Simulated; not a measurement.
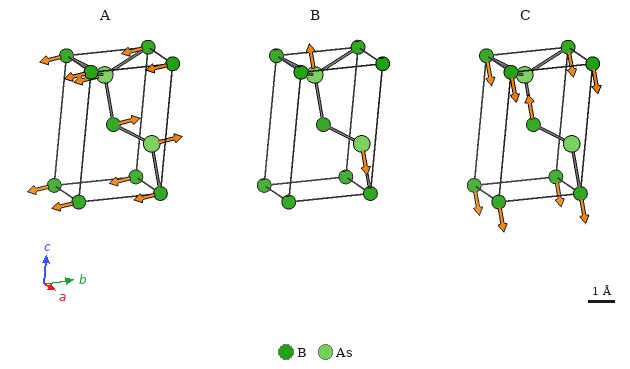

Three modes of a crystal of BAs at the zone centre of a doubled cell, in no order (one member of each degenerate set). The orange arrows give the relative displacements of the atoms. Style: ball-and-stick. Shown: the cell of the calculation, slightly off an axis.

Level of theory: DFT r2SCAN, scalar-relativistic, plane waves, PAW. (plane-wave cutoff 500 eV; k-point mesh 12 × 12 × 10; occupations gaussian; smearing width 0.05 eV; no spin polarisation)

Frequencies are those without the non-analytic (LO–TO) term.

**Rank the modes by frequency, softest first.**

A (144 cm⁻¹), B (313 cm⁻¹), C (706 cm⁻¹). A, doubly degenerate: All motion is along [1 −2 0] of the drawn cell; atoms of one kind move against one another, with no net shift of any sublattice; it mainly bends the As–B bonds; the kinetic energy is shared as As 90 %, B 10 %. B, non-degenerate: All motion is along [1 1 −3] of the drawn cell; atoms of one kind move against one another, with no net shift of any sublattice; it stretches the shortest As–B bonds (2.07 Å). C, non-degenerate: The As atoms hardly move; all motion is along [1 1 −3] of the drawn cell; atoms of one kind move against one another, with no net shift of their sublattice; it stretches the shortest As–B bonds (2.07 Å).

Timing: a run of the r2SCAN phonon calculation behind this needed 3.9 min of wall time on 2 threads of Intel Xeon 6975P-C (Granite Rapids), with a peak memory of 1.6 GiB. Command: `dft run input.yaml --threads 2 --pin off --max-ram 5120MiB --backend cpu --events-out ev --progress --plain --runs-dir out`. The host was shared, so the time is rough. The program was a development build.
